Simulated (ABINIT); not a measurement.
Run report: Ni, geometry relaxation (part 1 of 3)

System: Ni (2 atoms in the cell).
Method: Kohn-Sham DFT of a periodic cell, PBEsol, unnamed-code PAW PBE default generated set, frozen core, spin-polarised (ABINIT 10.8.3).

The structure derives from a Materials Project entry.

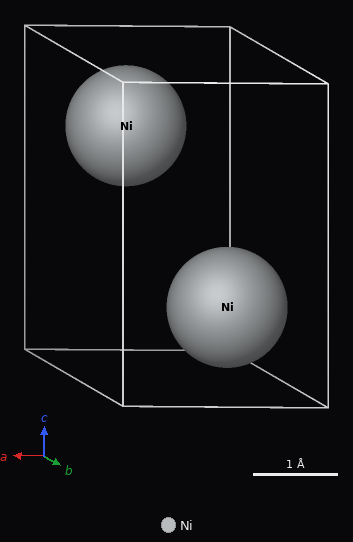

Figure 1. The starting structure (spheres-only view of the cell of the calculation, seen at an oblique angle). An atom can appear more than once, as a periodic image.

## The input
```
# Pseudopotentials
pp_dirpath "./"
pseudos "Ni.GGA_PBE-dft.xml"

# Structure
acell 3*1.0
rprim
     4.6260928237     0.0000000000     0.0000000000
    -2.3130464118     4.0063139057     0.0000000000
     0.0000000000     0.0000000000     7.6964908656
ntypat 1
znucl 28
natom 2
typat 1 1
chkprim 0
chksymtnons 0
tolsym 1.0e-6
xred
            2/3            1/3            3/4
            1/3            2/3            1/4

# Plane-wave basis
ecut 419.055348 eV
pawecutdg 30.8
pawxcdev 0
pawovlp -1
ecutsm 0.5

# k points
kptopt 1
ngkpt 9 9 5
nshiftk 1
shiftk 0.0 0.0 0.0

# Exchange and correlation
ixc -116133

# Bands and occupations
nband 23
occopt 3
tsmear 0.05 eV

# Spin
nsppol 2
spinat
     0.0000000000     0.0000000000     1.0000000000
     0.0000000000     0.0000000000     1.0000000000

# SCF cycle
nstep 80
tolvrs 1.0e-10

# Output
iomode 3
prteig 0
prtebands 0
prtwf 0
prtden 0

# Relaxation
ionmov 2
optcell 2
ntime 50
tolmxf 2.0e-5
dilatmx 1.08
```

Machine: 4 threads of Arm Neoverse V1, 24 GiB of memory available, shared host.

Launch command:
```bash
mpirun --bind-to none -np 4 abinit run.abi > log 2>&1
```

## Log
```
.Version 10.8.3 of ABINIT
 Symmetries : space group P6_3/m m c (#194); Bravais hP (primitive hexag.)
================================================================================
 Values of the parameters that define the memory need of the present run
     intxc =       0    ionmov =       2      iscf =      17    lmnmax =      31
     lnmax =       9     mgfft =      30  mpssoang =       4    mqgrid =    3001
     natom =       2  nloc_mem =       2    nspden =       2   nspinor =       1
    nsppol =       2      nsym =      24    n1xccc =       1    ntypat =       1
    occopt =       3   xclevel =       2
       mpw =         537          nfft =        9720          nkpt =          36
Pmy_natom=         1
 PAW method is used; the additional fine FFT grid is defined by:
   mgfftf=        45    nfftf =     32805
================================================================================
================================================================================

--------------------------------------------------------------------------------
------------- Echo of variables that govern the present computation ------------
--------------------------------------------------------------------------------
 -outvars: echo values of preprocessed input variables --------
            acell      1.0000000000E+00  1.0000000000E+00  1.0000000000E+00 Bohr
              amu      5.86900000E+01
          chkprim           0
      chksymtnons           0
          dilatmx      1.08000000E+00
             ecut      1.54000000E+01 Hartree
           ecutsm      5.00000000E-01 Hartree
           ionmov           2
              ixc     -116133
         kptrlatt        9    0    0      0    9    0      0    0    5
          kptrlen      3.84824543E+01
            natom           2
            nband          23
            ngfft          18      18      30
          ngfftdg          27      27      45
             nkpt          36
           nspden           2
           nsppol           2
            nstep          80
             nsym          24
            ntime          50
           ntypat           1
           occopt           3
          optcell           2
        pawecutdg      3.08000000E+01 Hartree
          pawovlp     -1.0000000000E+00
         pawxcdev           0
           prtden           0
        prtebands           0
           prteig           0
            prtwf           0
            rprim      4.6260928237E+00  0.0000000000E+00  0.0000000000E+00
                      -2.3130464118E+00  4.0063139057E+00  0.0000000000E+00
                       0.0000000000E+00  0.0000000000E+00  7.6964908656E+00
          spgroup         194
           spinat      0.0000000000E+00  0.0000000000E+00  1.0000000000E+00
                       0.0000000000E+00  0.0000000000E+00  1.0000000000E+00
           tolmxf      2.00000000E-05
           tolsym      1.00000000E-06
           tolvrs      1.00000000E-10
           tsmear      1.83746611E-03 Hartree
            typat      1  1
           useylm           1
           xangst      1.2240114481E+00  7.0668333906E-01  3.0546056754E+00
                       1.7639392348E-11  1.4133666781E+00  1.0182018918E+00
            xcart      2.3130464119E+00  1.3354379686E+00  5.7723681492E+00
                       3.3333620566E-11  2.6708759371E+00  1.9241227164E+00
             xred      6.6666666667E-01  3.3333333333E-01  7.5000000000E-01
                       3.3333333333E-01  6.6666666667E-01  2.5000000000E-01
            znucl       28.00000

================================================================================

 chkinp: Checking input parameters for consistency.

================================================================================
== DATASET  1 ==================================================================

--- !DatasetInfo
iteration_state: {dtset: 1, }
dimensions: {natom: 2, nkpt: 36, mband: 23, nsppol: 2, nspinor: 1, nspden: 2, mpw: 537, }
cutoff_energies: {ecut:  15.4, pawecutdg:  30.8, }
electrons: {nelect:   3.60000000E+01, charge:   0.00000000E+00, occopt:   3.00000000E+00, tsmear:   1.83746611E-03, }
meta: {optdriver: 0, ionmov: 2, optcell: 2, iscf: 17, paral_kgb: 0, }
...

 Real(R)+Recip(G) space primitive vectors, cartesian coordinates (Bohr,Bohr^-1):
 R(1)=  4.6260928  0.0000000  0.0000000  G(1)=  0.2161651  0.1248030  0.0000000
 R(2)= -2.3130464  4.0063139  0.0000000  G(2)=  0.0000000  0.2496060  0.0000000
 R(3)=  0.0000000  0.0000000  7.6964909  G(3)=  0.0000000  0.0000000  0.1299293
 Unit cell volume ucvol=  1.4264353E+02 bohr^3
 Angles (23,13,12)=  9.00000000E+01  9.00000000E+01  1.20000000E+02 degrees

 Coarse grid specifications (used for wave-functions):

 getcut: wavevector=  0.0000  0.0000  0.0000  ngfft=  18  18  30
         ecut(hartree)=     17.963   => boxcut(ratio)=   2.04305

 Fine grid specifications (used for densities):

 getcut: wavevector=  0.0000  0.0000  0.0000  ngfft=  27  27  45
         ecut(hartree)=     35.925   => boxcut(ratio)=   2.08508

--- Pseudopotential description ------------------------------------------------
- pspini: atom type   1  psp file is ./Ni.GGA_PBE-dft.xml
 Pseudopotential format is: paw10
 basis_size (lnmax)=  9 (lmn_size= 31), orbitals=   0   0   0   1   1   2   2   2   3
 Spheres core radius: rc_sph= 2.61160150
 Shapefunction is NUMERIC type: directly read from atomic data file
 Radius for shape functions =  2.61160150
 Compensation charge density is not taken into account in XC energy/potential

   1.51013465E+03                                ecore*ucvol(ha*bohr**3)
--------------------------------------------------------------------------------

================================================================================

=== [ionmov= 2] Broyden-Fletcher-Goldfarb-Shanno method (forces)
================================================================================

--- Iteration: ( 1/50) Internal Cycle: (1/1)
--------------------------------------------------------------------------------

---SELF-CONSISTENT-FIELD CONVERGENCE--------------------------------------------

--- !BeginCycle
iteration_state: {dtset: 1, itime: 1, icycle: 1, }
solver: {iscf: 17, nstep: 80, nline: 4, wfoptalg: 10, }
tolerances: {tolvrs: 1.00E-10, }
...

     iter   Etot(hartree)      deltaE(h)  residm     nres2   difmagsph maxmagsph
 ETOT  1  -340.02680740129    -3.400E+02 7.989E+00 1.013E+01 1.362E-01 1.362E-01
 ETOT  2  -341.51214661345    -1.485E+00 2.294E-01 1.194E+01 3.465E-01 4.826E-01
 ETOT  3  -341.51836847903    -6.222E-03 7.799E-02 7.832E+00 4.195E-02 5.246E-01
 ETOT  4  -341.51524626998     3.122E-03 2.798E-02 5.420E-01 6.331E-03 5.182E-01
 ETOT  5  -341.51769074730    -2.444E-03 4.160E-02 1.554E-01 1.226E-02 5.305E-01
 ETOT  6  -341.51850182867    -8.111E-04 7.099E-03 6.505E-02 3.946E-03 5.344E-01
 ETOT  7  -341.51853602641    -3.420E-05 6.019E-03 4.027E-02 2.168E-03 5.366E-01
 ETOT  8  -341.51852352370     1.250E-05 6.209E-03 1.915E-02 9.430E-04 5.376E-01
 ETOT  9  -341.51852113541     2.388E-06 4.893E-03 1.318E-04 2.535E-03 5.401E-01
 ETOT 10  -341.51852342613    -2.291E-06 5.102E-03 1.651E-05 7.543E-04 5.408E-01
 ETOT 11  -341.51852343951    -1.338E-08 3.151E-03 1.436E-05 1.092E-05 5.408E-01
 ETOT 12  -341.51852343301     6.498E-09 2.681E-03 9.690E-08 7.049E-06 5.408E-01
 ETOT 13  -341.51852343356    -5.466E-10 1.443E-03 3.375E-08 7.528E-06 5.408E-01
 ETOT 14  -341.51852343360    -3.871E-11 1.119E-03 3.007E-08 2.047E-06 5.408E-01
 ETOT 15  -341.51852343358     1.836E-11 5.669E-04 3.242E-10 2.959E-07 5.408E-01
 ETOT 16  -341.51852343358    -6.821E-13 4.243E-04 5.803E-11 2.390E-07 5.408E-01

 At SCF step   16       nres2   =  5.80E-11 < tolvrs=  1.00E-10 =>converged.

 Cartesian components of stress tensor (hartree/bohr^3)
  sigma(1 1)=  1.01661735E-04  sigma(3 2)=  0.00000000E+00
  sigma(2 2)=  1.01661731E-04  sigma(3 1)=  0.00000000E+00
  sigma(3 3)=  1.66155353E-04  sigma(2 1)= -9.27529759E-13

--- !ResultsGS
iteration_state: {dtset: 1, itime: 1, icycle: 1, }
comment   : Summary of ground state results
lattice_vectors:
- [  4.6260928,   0.0000000,   0.0000000, ]
- [ -2.3130464,   4.0063139,   0.0000000, ]
- [  0.0000000,   0.0000000,   7.6964909, ]
lattice_lengths: [   4.62609,    4.62609,    7.69649, ]
lattice_angles: [ 90.000,  90.000, 120.000, ] # degrees, (23, 13, 12)
lattice_volume:   1.4264353E+02
convergence: {deltae: -6.821E-13, res2:  5.803E-11, residm:  4.243E-04, diffor: null, }
etotal    :  -3.41518523E+02
entropy   :   0.00000000E+00
fermie    :   3.92510162E-01
cartesian_stress_tensor: # hartree/bohr^3
- [  1.01661735E-04,  -9.27529759E-13,   0.00000000E+00, ]
- [ -9.27529759E-13,   1.01661731E-04,   0.00000000E+00, ]
- [  0.00000000E+00,   0.00000000E+00,   1.66155353E-04, ]
pressure_GPa:  -3.6235E+00
xred      :
- [  6.6667E-01,   3.3333E-01,   7.5000E-01, Ni]
- [  3.3333E-01,   6.6667E-01,   2.5000E-01, Ni]
cartesian_forces: # hartree/bohr
- [  3.49233618E-28,   4.70470288E-28,   1.46739246E-22, ]
- [ -3.49233618E-28,  -4.70470288E-28,  -1.46739246E-22, ]
force_length_stats: {min:   1.46739246E-22, max:   1.46739246E-22, mean:   1.46739246E-22, }
...

 Integrated electronic and magnetization densities in atomic spheres:
 ------------------------------------------------------------------------------------------------------------
 Radius=ratsph(iatom), smearing ratsm=  0.0000. Diff(up-dn)=approximate z local magnetic moment.
    Atom    Radius    up_density   dn_density  Total(up+dn)  Diff(up-dn)
    1 Ni   2.61160     9.379874     8.839037     18.218911     0.540838
    2 Ni   2.61160     9.379874     8.839037     18.218911     0.540838
 ------------------------------------------------------------------------------------------------------------
  Sum:                18.759749    17.678073     36.437822     1.081676
 Total magnetization (from the atomic spheres):                1.081676
 Total magnetization (exact up - dn):                          1.091454

---OUTPUT-----------------------------------------------------------------------

 Cartesian coordinates (xcart) [bohr]
  2.31304641186667E+00  1.33543796856667E+00  5.77236814920000E+00
  3.33336205657745E-11  2.67087593713333E+00  1.92412271640000E+00
 Reduced coordinates (xred)
  6.66666666666667E-01  3.33333333333333E-01  7.50000000000000E-01
  3.33333333333333E-01  6.66666666666667E-01  2.50000000000000E-01
 Cartesian forces (fcart) [Ha/bohr]; max,rms= 1.46739E-22 8.47199E-23 (free atoms)
  3.49233617971476E-28  4.70470287789713E-28  1.46739245550666E-22
 -3.49233617971476E-28 -4.70470287789713E-28 -1.46739245550666E-22
 Gradient of E wrt nuclear positions in reduced coordinates (gred)
 -1.61558713389263E-27 -1.07705808926175E-27 -1.12937726300573E-21
  1.61558713389263E-27  1.07705808926175E-27  1.12937726300573E-21
 Scale of Primitive Cell (acell) [bohr]
  1.00000000000000E+00  1.00000000000000E+00  1.00000000000000E+00
 Real space primitive translations (rprimd) [bohr]
  4.62609282370000E+00  0.00000000000000E+00  0.00000000000000E+00
 -2.31304641180000E+00  4.00631390570000E+00  0.00000000000000E+00
  0.00000000000000E+00  0.00000000000000E+00  7.69649086560000E+00
 Unitary Cell Volume (ucvol) [Bohr^3]=  1.42643529243428E+02
 Angles (23,13,12)= [degrees]
  9.00000000000000E+01  9.00000000000000E+01  1.19999999998777E+02
 Lengths [Bohr]
  4.62609282370000E+00  4.62609282377105E+00  7.69649086560000E+00
 Stress tensor in cartesian coordinates (strten) [Ha/bohr^3]
  1.01661735392000E-04 -9.27529758858168E-13  0.00000000000000E+00
 -9.27529758858168E-13  1.01661731276903E-04  0.00000000000000E+00
  0.00000000000000E+00  0.00000000000000E+00  1.66155353153050E-04
 Total energy (etotal) [Ha]= -3.41518523433581E+02

--- Iteration: ( 2/50) Internal Cycle: (1/1)
--------------------------------------------------------------------------------

---SELF-CONSISTENT-FIELD CONVERGENCE--------------------------------------------

--- !BeginCycle
iteration_state: {dtset: 1, itime: 2, icycle: 1, }
solver: {iscf: 17, nstep: 80, nline: 4, wfoptalg: 10, }
tolerances: {tolvrs: 1.00E-10, }
...

     iter   Etot(hartree)      deltaE(h)  residm     nres2   difmagsph maxmagsph
 ETOT  1  -341.54162059763    -3.415E+02 8.099E-01 2.215E+01 5.063E-01 5.063E-01
 ETOT  2  -341.58808568204    -4.647E-02 4.653E-02 6.964E+01 1.112E-01 6.175E-01
 ETOT  3  -341.51697190544     7.111E-02 2.626E-02 3.010E-01 7.966E-02 5.379E-01
 ETOT  4  -341.51893309439    -1.961E-03 7.880E-04 2.961E-01 1.164E-03 5.391E-01
 ETOT  5  -341.51866200282     2.711E-04 3.448E-04 4.385E-03 2.053E-03 5.370E-01
 ETOT  6  -341.51867195132    -9.948E-06 9.028E-04 7.132E-03 7.756E-04 5.378E-01
 ETOT  7  -341.51866452701     7.424E-06 1.920E-05 9.691E-06 1.590E-04 5.376E-01
 ETOT  8  -341.51866481651    -2.895E-07 7.960E-05 1.977E-04 6.367E-05 5.377E-01
 ETOT  9  -341.51866468288     1.336E-07 1.155E-05 2.250E-05 3.553E-05 5.377E-01
 ETOT 10  -341.51866466203     2.084E-08 2.015E-05 1.896E-06 2.200E-05 5.377E-01
 ETOT 11  -341.51866466317    -1.133E-09 7.843E-06 7.837E-07 8.303E-06 5.377E-01
 ETOT 12  -341.51866466287     2.952E-10 9.799E-06 2.680E-07 4.006E-07 5.377E-01
 ETOT 13  -341.51866466265     2.225E-10 5.387E-06 2.176E-08 2.552E-06 5.377E-01
 ETOT 14  -341.51866466265    -2.899E-12 5.441E-06 2.971E-10 5.245E-08 5.377E-01
 ETOT 15  -341.51866466265     2.274E-13 3.795E-06 2.550E-11 2.936E-08 5.377E-01

 At SCF step   15       nres2   =  2.55E-11 < tolvrs=  1.00E-10 =>converged.

 Cartesian components of stress tensor (hartree/bohr^3)
  sigma(1 1)=  2.41760117E-05  sigma(3 2)=  0.00000000E+00
  sigma(2 2)=  2.41760075E-05  sigma(3 1)=  0.00000000E+00
  sigma(3 3)=  7.62589743E-05  sigma(2 1)= -9.47388188E-13

--- !ResultsGS
iteration_state: {dtset: 1, itime: 2, icycle: 1, }
comment   : Summary of ground state results
lattice_vectors:
- [  4.6119839,   0.0000000,   0.0000000, ]
- [ -2.3059920,   3.9940952,   0.0000000, ]
- [  0.0000000,   0.0000000,   7.6581265, ]
lattice_lengths: [   4.61198,    4.61198,    7.65813, ]
lattice_angles: [ 90.000,  90.000, 120.000, ] # degrees, (23, 13, 12)
lattice_volume:   1.4106807E+02
convergence: {deltae:  2.274E-13, res2:  2.550E-11, residm:  3.795E-06, diffor: null, }
etotal    :  -3.41518665E+02
entropy   :   0.00000000E+00
fermie    :   3.98880174E-01
cartesian_stress_tensor: # hartree/bohr^3
- [  2.41760117E-05,  -9.47388188E-13,   0.00000000E+00, ]
- [ -9.47388188E-13,   2.41760075E-05,   0.00000000E+00, ]
- [  0.00000000E+00,   0.00000000E+00,   7.62589743E-05, ]
pressure_GPa:  -1.2221E+00
xred      :
- [  6.6667E-01,   3.3333E-01,   7.5000E-01, Ni]
- [  3.3333E-01,   6.6667E-01,   2.5000E-01, Ni]
cartesian_forces: # hartree/bohr
- [  5.83836645E-29,   1.68539122E-28,  -1.47474355E-22, ]
- [ -5.83836645E-29,  -1.68539122E-28,   1.47474355E-22, ]
force_length_stats: {min:   1.47474355E-22, max:   1.47474355E-22, mean:   1.47474355E-22, }
...

 Integrated electronic and magnetization densities in atomic spheres:
```
